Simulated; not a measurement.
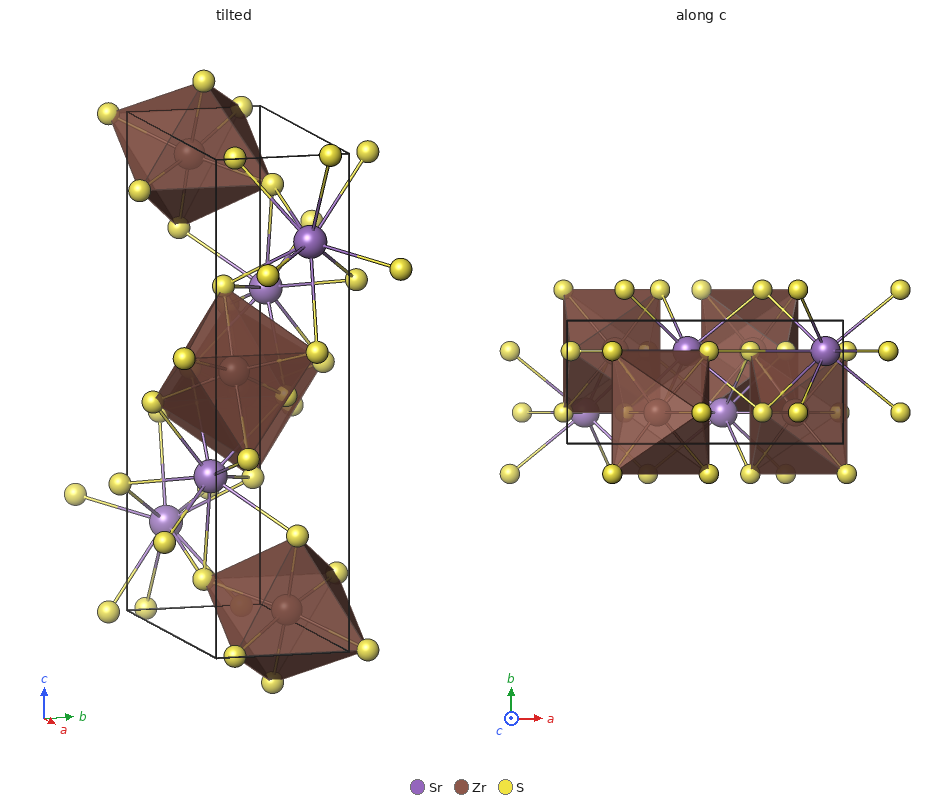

A polyhedral rendering, viewed slightly off an axis and along the c axis. Lines trace the edges of the conventional unit cell. Some neighbours outside the box are added.

SrZrS₃, space group Pnma (No. 62), a = 8.624 Å, b = 3.838 Å, c = 13.966 Å, α = 90.00°, β = 90.00°, γ = 90.00°. Origin of the cell: a structure listed in the Materials Project. Earlier steps of the study may have refined or changed the cell and positions. It was run through an electronic-structure code as a DFT input.

This one geometry was computed with an electronic-structure code (DFT, plane waves, PAW) at five levels of theory: PBE0, PBE with spin-orbit coupling, PBE, HSE06 and r2SCAN. It was relaxed beforehand with r2SCAN.

How does the band gap change with the level of theory?

Answer. PBE with spin-orbit coupling: a gap of 0.59 eV, direct; PBE: a gap of 0.60 eV, direct; r2SCAN: a gap of 0.91 eV, direct; HSE06: a gap of 1.39 eV, direct; PBE0: a gap of 2.07 eV, direct.

Collect the results in a table.

Answer.
| level | cutoff (eV) | k-mesh of the run's cell | gap (eV) | pressure (GPa) |
| --- | --- | --- | --- | --- |
| PBE0 | 420 | 2×4×2 | 2.07 | -0.7 |
| PBE with spin-orbit coupling | 420 | 4×6×2 | 0.59 | 0.4 |
| PBE | 420 | 4×6×2 | 0.60 | 0.4 |
| HSE06 | 420 | 2×4×2 | 1.39 | -0.7 |
| r2SCAN | 500 | 4×6×2 | 0.91 | 0.0 |

Gaps are taken on the k-mesh, the band path or extra points of each run.

Time and hardware: 5 timed runs behind this (inputs of 20 atoms) took 8.9 s to 2.3 min of wall time each (median 14 s), on one NVIDIA H100 GPU, with 2 threads of AMD EPYC 7R13 (Zen 3). For example: r2SCAN single point, 8.9 s; PBE band structure, 13 s; HSE06 single point, 2 min; PBE0 single point, 2.3 min. This isn't a like-for-like benchmark. The hosts were shared with other jobs. The program was a development build.
